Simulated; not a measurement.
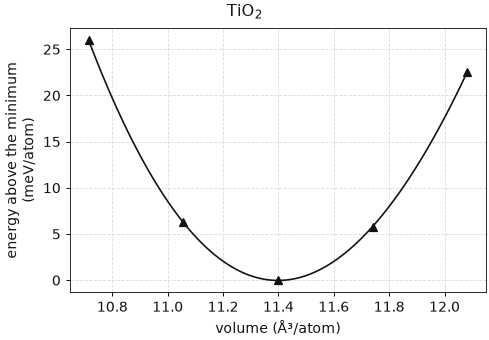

The plot gives the computed energy above the minimum against volume for TiO₂, space group I4_1/amd (No. 141).

The given structure:
```cif
data_structure
_symmetry_space_group_name_H-M 'P 1'
_symmetry_Int_Tables_number 1
_cell_length_a 3.7777
_cell_length_b 3.7777
_cell_length_c 5.4864
_cell_angle_alpha 110.140
_cell_angle_beta 110.140
_cell_angle_gamma 90.000
_cell_volume 68.39
loop_
_atom_site_label
_atom_site_type_symbol
_atom_site_fract_x
_atom_site_fract_y
_atom_site_fract_z
_atom_site_occupancy
Ti1 Ti 0.12497 0.87503 0.25000 1
Ti2 Ti 0.87503 0.12497 0.75000 1
O1 O 0.33228 0.08225 0.66454 1
O2 O 0.66772 0.91775 0.33546 1
O3 O 0.91775 0.66772 0.83546 1
O4 O 0.08225 0.33228 0.16454 1
```

Calculation: third-order Birch-Murnaghan fit to density functional energies at scaled volumes of the given relaxed cell, shape and atoms relaxed at each volume; energies count from the fitted minimum; plane waves with PAW datasets, Γ-centred k mesh. Level: r2SCAN, no spin polarisation.

```csv
setting,value
wave cutoff,500 eV
k mesh,8×8×6
occupations,Gaussian
smearing width,0.02 eV
```

From this curve and the settings, what does the calculation give for the pressure and gap on the k mesh at the same points?

The pressure falls from 12.60 GPa at volume 10.714 Å³/atom to −10.17 GPa at 12.082 Å³/atom, and changes sign near 11.40 Å³/atom. The gap on the k mesh stays open and runs from 2.473 eV at volume 10.714 Å³/atom to 2.541 eV at 12.082 Å³/atom, with its largest value, 2.570 eV, at 11.398 Å³/atom.

```json
{"volume (Å³/atom)": "10.714", "pressure (GPa)": "12.60", "gap on the k mesh (eV)": "2.473"}
{"volume (Å³/atom)": "11.056", "pressure (GPa)": "6.00", "gap on the k mesh (eV)": "2.538"}
{"volume (Å³/atom)": "11.398", "pressure (GPa)": "0.01", "gap on the k mesh (eV)": "2.570"}
{"volume (Å³/atom)": "11.740", "pressure (GPa)": "-5.39", "gap on the k mesh (eV)": "2.563"}
{"volume (Å³/atom)": "12.082", "pressure (GPa)": "-10.17", "gap on the k mesh (eV)": "2.541"}
```

Wall-clock times with 6 atoms in the input, where recorded: r2SCAN fixed-volume relaxation (4 runs), 2.3 to 3.4 min each; r2SCAN cell relaxation, 4.1 min. They ran on one thread of Intel Xeon at 2.7 GHz. Launch command: `dft run input.yaml --threads 1 --pin off --max-ram 2560MiB --backend cpu --events-out ev --progress --plain --runs-dir out`. This isn't a like-for-like benchmark. The hosts were shared, so the times are rough. The program was a development build.
